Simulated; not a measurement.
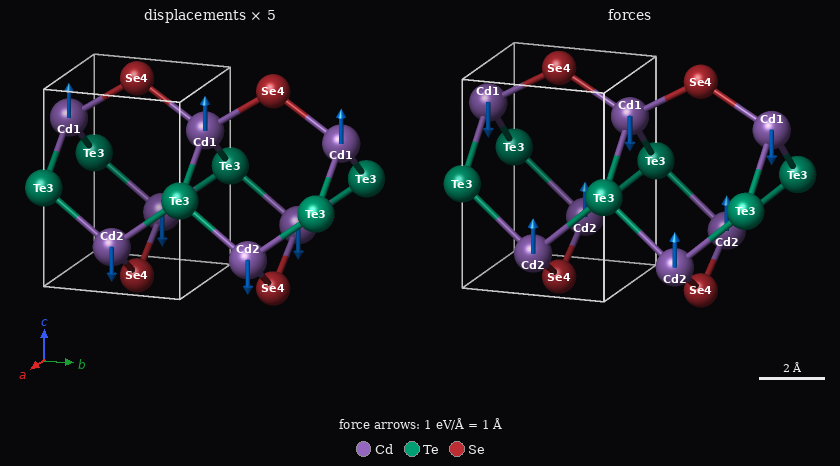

Left: a symmetric starting cell of Cd2TeSe, with blue arrows for the displacements applied to it (without the part that the change of the cell carries along). Right: the displaced structure with the computed forces. Besides, the cell is strained by +5.8 % along c, +4.8 % along [1 1 0], +3.8 % along [1 −1 0] (volume +15.2 %). Style: ball-and-stick. Shown: the cell of the calculation, repeated 1 × 2 × 1 with one cell outlined, slightly off an axis.

Level of theory: DFT PBE, scalar-relativistic, plane waves, PAW. Settings: plane-wave cutoff 420 eV; k-point mesh 8 × 8 × 6; occupations gaussian; smearing width 0.05 eV; no spin polarisation.

> Describe the distortion and the response.

The Cd atoms are displaced by 0.22 Å relative to the cell: Cd2 0.22 Å along −c. No relaxation follows. The starting cell wasn't computed here and needn't be at equilibrium, so pressure and forces aren't due to the change alone. The pressure is −3.1 GPa (not all of it need come from the change, since the unchanged cell can be under pressure at this level too). The principal stresses (compression positive) are −2.5 GPa along [1 −1 0], −2.7 GPa along [1 1 0], −3.9 GPa along c. The largest forces, 1.1 eV/Å, act on Cd1 and Cd2; on Cd1 it points along −c. The forces point straight back along the displacements (cosine −1.00). Some distances before and after: Cd–Te 2.816 → 3.094 Å, Cd–Se 2.687 → 2.698 Å. The space group (tolerance 0.01 Å) goes from P-4m2 (No. 115) to C222 (No. 21).

Run time: the PBE single point behind this (4 atoms in its input) took 75 s on one thread (processor not recorded). The command was `dft run input.yaml --threads 1 --pin off --max-ram 1331MiB --backend cpu --events-out ev --progress --plain --runs-dir out`. The program was a development build.
